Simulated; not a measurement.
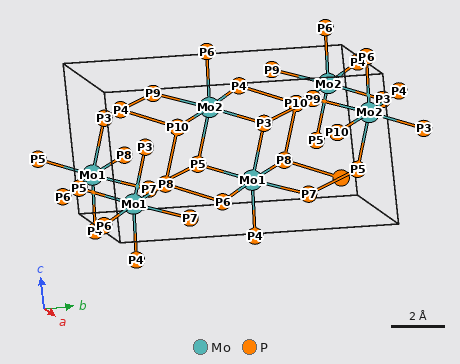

Starting structure of crystalline MoP4 (set up in C2/c) (coarse preliminary run). A ball-and-stick model of the conventional cell (2 times the calculation's cell), seen slightly off an axis. Lengths and directions refer to the drawn axes.

All numbers below come from DFT LDA, scalar-relativistic, plane waves, PAW.

Input file:
```yaml
crystal:
  lattice:
    - [2.6565, -5.5695, 0.0]
    - [2.6565, 5.5695, 0.0]
    - [-2.05152, 0.0, 5.44644]
  atoms:
    - { symbol: Mo, position: [0.93759, 0.06241, 0.25] }
    - { symbol: Mo, position: [0.06241, 0.93759, 0.75] }
    - { symbol: P, position: [0.18518, 0.36236, 0.67797] }
    - { symbol: P, position: [0.63764, 0.81482, 0.82203] }
    - { symbol: P, position: [0.81482, 0.63764, 0.32203] }
    - { symbol: P, position: [0.36236, 0.18518, 0.17797] }
    - { symbol: P, position: [0.05273, 0.49503, 0.18996] }
    - { symbol: P, position: [0.50497, 0.94727, 0.31004] }
    - { symbol: P, position: [0.94727, 0.50497, 0.81004] }
    - { symbol: P, position: [0.49503, 0.05273, 0.68996] }
basis:
  ecutwfc: 420
kpoints:
  mp_grid: { grid: [4, 4, 4] }
hamiltonian:
  xc: lda
scf:
  occupations: { method: gaussian, width: 0.1 }
output:
  forces: true
  stress: true
  eigenvalues: true
relax:
  adjacent_minimum: "off"
  f_tol: 0.05
  max_steps: 80
  cell: { stress_tol: 0.5 }
```

Run as
```bash
dft run input.yaml --threads 4 --pin off --max-ram 12288MiB --backend cpu --events-out ev --progress --plain --runs-dir out
```

Q: Predict the outcome.

A: The largest moves relative to the cell, 0.082 Å, are those of P3, P4, P5 and P6. P4 goes along [−1 2 −1]. By element the largest moves are P 0.082 Å, Mo 0.047 Å. The drawn cell changes as follows: a 5.313 → 5.268 Å (−0.8 %), b 11.139 → 11.052 Å (−0.8 %), c 5.820 → 5.754 Å (−1.1 %); the volume changes by −2.7 %. Near-neighbour distances that change, for instance: P3–P9 2.299 → 2.221 Å, P3–P4 2.250 → 2.185 Å, P7–P8 2.253 → 2.203 Å, P7–P9 2.230 → 2.205 Å. Bond angles that change, for instance: P3–Mo1–P4 166.2° → 160.4°, Mo1–P6–Mo2 85.0° → 82.0°, P3–Mo1–P5 95.0° → 98.0°. The space group stays C2/c (No. 15). After 3 accepted moves (4 points after the start) the energy has fallen by 26.6 meV per atom. Largest force component: 0.88 eV/Å at the start, 0.022 eV/Å at the end. The pressure goes from −2.91 to 0.05 GPa. The SCF was repeated once at an unchanged geometry on a basis and grid sized afresh for the cell, which shifted the energy by 0.1 meV per atom at most.

History of the run:

```json
{"step": "0", "E − E(0), meV/atom": "0.00", "largest force component, eV/Å": "0.8821", "pressure, GPa": "-2.91", "volume, Å³/atom": "16.116", "note": ""}
{"step": "1", "E − E(0), meV/atom": "-20.47", "largest force component, eV/Å": "0.6299", "pressure, GPa": "-1.94", "volume, Å³/atom": "15.819", "note": ""}
{"step": "2", "E − E(0), meV/atom": "-26.38", "largest force component, eV/Å": "0.0956", "pressure, GPa": "-0.32", "volume, Å³/atom": "15.704", "note": ""}
{"step": "3", "E − E(0), meV/atom": "-26.77", "largest force component, eV/Å": "0.0219", "pressure, GPa": "0.06", "volume, Å³/atom": "15.683", "note": ""}
{"step": "4", "E − E(0), meV/atom": "-26.65", "largest force component, eV/Å": "0.0219", "pressure, GPa": "0.05", "volume, Å³/atom": "15.683", "note": "same geometry, new basis"}
```

The end point in the same view:

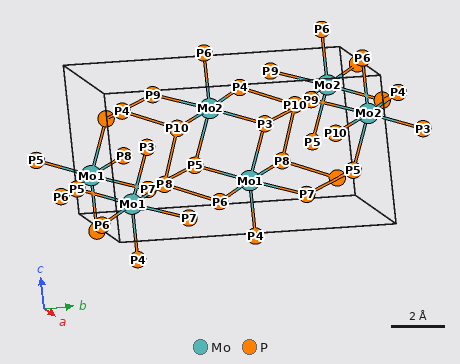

Run time: a run of the LDA cell relaxation behind this (10 atoms in its input) took 31 s of wall time on 4 threads of Intel Xeon at 2.5 GHz (Skylake/Cascade Lake), with a peak memory of 0.61 GiB. The host was shared with other jobs. The program was a development build.
